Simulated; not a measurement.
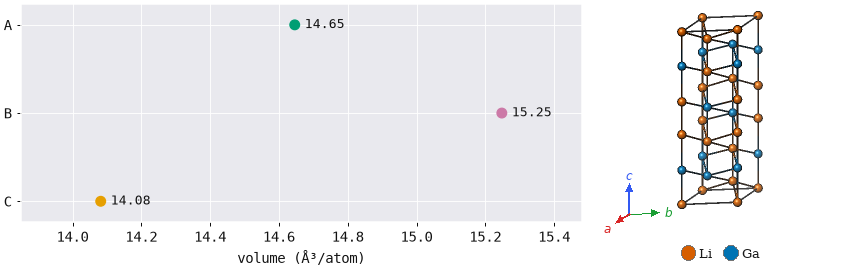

The picture above shows the volume by functional for Li₃Ga₂, space group R-3m (No. 166). The labels are replaced by letters. In alphabetical order the cases are: PBE; PBE+D3(BJ); PBEsol. The conventional cell is drawn beside the plot.

The cell holds 5 atoms.

Computed with an electronic-structure code: volume and cell lengths of one structure relaxed by several density functionals; plane waves with PAW datasets, Γ-centred k mesh. All runs: no spin polarisation.

```tsv
setting	value
occupations	Gaussian
smearing width	0.1 eV
```

The space group named is that of the starting cell.

Which letter stands for which functional?

A: PBEsol (14.6 Å³/atom); B: PBE (15.2 Å³/atom); C: PBE+D3(BJ) (14.1 Å³/atom).

Run times: 3 of the runs behind this (inputs of 5 atoms) took 85 s to 2.2 min of wall time each, on one thread of Arm Neoverse V2 (where recorded). Some hosts were shared, so the times are rough. The program was a development build.
